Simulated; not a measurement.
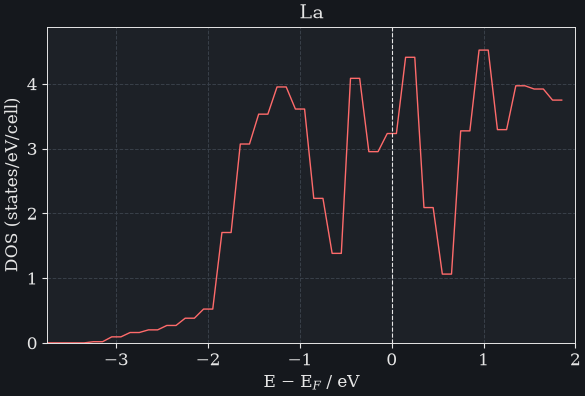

Density of states. Energies are counted from the Fermi level.

This input was run:

```yaml
crystal:
  lattice:
    - [3.75, 0.0, 0.0]
    - [-1.875, 3.2475952642, 0.0]
    - [0.0, 0.0, 6.07]
  atoms:
    - { symbol: La, position: [0.6666666667, 0.3333333333, 0.75] }
    - { symbol: La, position: [0.3333333333, 0.6666666667, 0.25] }
kpoints:
  mp_grid: { grid: [8, 8, 5] }
scf:
  occupations: { method: fermi_dirac, width: 0.05 }
hamiltonian:
  xc: pbesol
  pseudopotentials: { kind: all_electron, lapw: { basis_error: 0.001 } }
  hubbard:
    sites: [{ species: La, l: f, u_eff: 6 }]
    double_counting: fll
    projectors: ortho-atomic
output:
  forces: true
  stress: true
  eigenvalues: true
  dos: { projected: false, de: 0.2, e_range: [-14, 10] }
  hubbard: {}
```

System: hcp La, space group P6_3/mmc, 2 atoms in the cell.

Level of theory: PBEsol, La f U = 6 eV, all-electron LAPW, no spin polarisation, no spin-orbit coupling, 8×8×5 k mesh in the self-consistent step, Fermi-Dirac smearing of 0.05 eV.

Question: What is the density of states at the Fermi level?

Answer: It is a metal. The density of states at the Fermi level is about 3.6 per eV and cell (mean within 0.25 eV), or 1.8 per atom.

The density of states comes from the program's own step for it, whose mesh and broadening can differ from those of the self-consistent step. U is the effective U less J, on atomic orbitals that reach past the spheres. U without spin polarisation on a metal has little footing. The U is typed as a test and isn't derived for this compound. Spin-orbit coupling is left out, which matters for La. The k mesh is thin for a metal, so its Fermi level is uncertain. This isn't the form of La at room conditions, which is double hcp.

The run behind this (2 atoms in its input) took 5.5 s (wall time) on 2 threads of Arm Neoverse V2, with a peak memory of 0.31 GiB. Launch command: `dft run input.yaml --threads 2 --pin off --max-ram 6144MiB --backend cpu --events-out ev --progress --plain --runs-dir out`. The host was shared, and the program was a development build.
